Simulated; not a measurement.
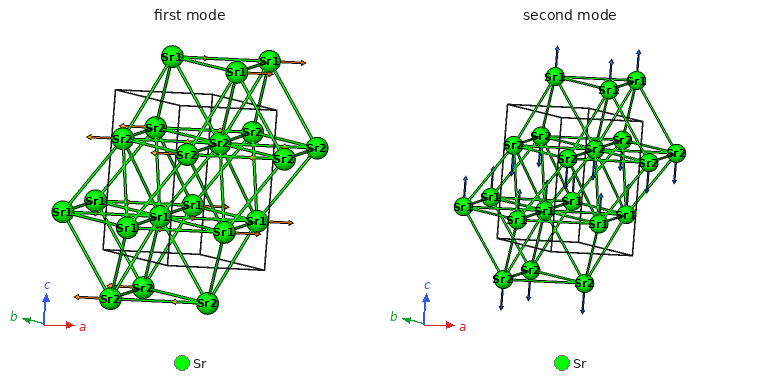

The system is Sr (P6_3/mmc, No. 194; 2 atoms in the cell); the picture shows the reference structure; its two panels give the patterns of the first and the second mode as arrows. 
- The energy is mapped over two normal modes frozen in (zone-centre modes of the 2-atom cell of this scan).
- Coordinates scanned: (1) amplitude of mode 4 (42 cm⁻¹), largest displacement; (2) amplitude of mode 6 (101 cm⁻¹), largest displacement.
- Nothing is relaxed (the cell and all other modes fixed).
- The grid has 7 × 7 points; 16 points were computed and 33 follow by symmetry.
- Points are written as (first, second).
- Energies are in meV per cell, from the lowest grid point.
- Level of theory: DFT LDA, scalar-relativistic, plane waves, PAW. Settings: cutoff 420 eV, k-mesh 12×12×8 in the order of the run's cell vectors, gaussian smearing 0.15 eV, no spin polarisation.

Its coordinates:

```yaml
crystal:
  lattice:
    - [4.10245, 0.00000, 0.00000]
    - [-2.05123, 3.55283, 0.00000]
    - [0.00000, 0.00000, 6.71543]
  atoms:
    - { symbol: Sr, position: [0.33333, 0.66667, 0.25000] }
    - { symbol: Sr, position: [0.66667, 0.33333, 0.75000] }
```

The input of one point:

```yaml
crystal:
  lattice:
    - [4.1024545175, 0.0, 0.0]
    - [-2.0512272588, 3.55282983, 0.0]
    - [0.0, 0.0, 6.7154259278]
  atoms:
    - { symbol: Sr, position: [0.3333333333, 0.6666666667, 0.25] }
    - { symbol: Sr, position: [0.6666666667, 0.3333333333, 0.75] }
basis:
  ecutwfc: 420
kpoints:
  mp_grid: { grid: [12, 12, 8] }
hamiltonian:
  xc: lda
scf:
  occupations: { method: gaussian, width: 0.15 }
output:
  forces: true
  stress: true
  eigenvalues: true
```

Range: amplitude of mode 4 (42 cm⁻¹), largest displacement from −0.700 to 0.700 Å; amplitude of mode 6 (101 cm⁻¹), largest displacement from −0.213 to 0.213 Å.

Q: What landscape does the calculation give?

A: The lowest grid point is at (0.000 Å, 0.000 Å). It is the only kind of minimum in the scanned range. The highest grid point, (−0.700 Å, −0.213 Å), lies 441 meV above the lowest.

```
second ↓, first →  −0.700  −0.467  −0.233  0.000  0.233  0.467  0.700
            0.213     441     309     196    153    196    309    441
            0.142     323     205     105     67    105    205    323
            0.071     253     143      50     17     50    143    253
            0.000     231     123      32      0     32    123    231
           −0.071     253     143      50     17     50    143    253
           −0.142     323     205     105     67    105    205    323
           −0.213     441     309     196    153    196    309    441
```

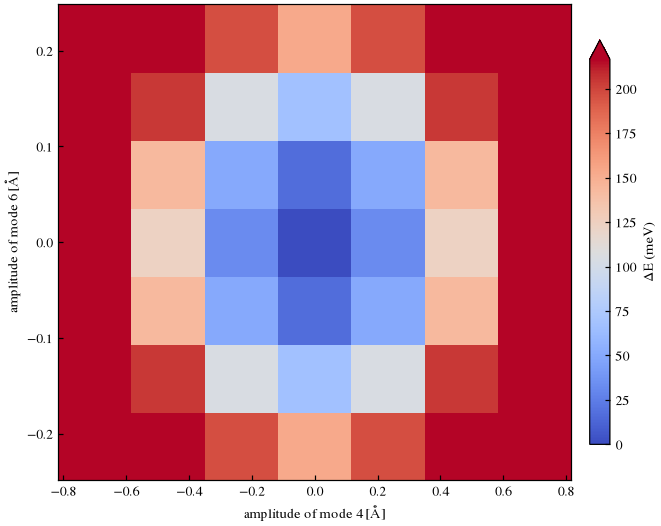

In the figure: one coloured cell a grid point, one colour for all values above the top of the scale.

Time for the 16 points that were run: 6.3 min on 1 thread of Arm Neoverse V2, on a shared host.
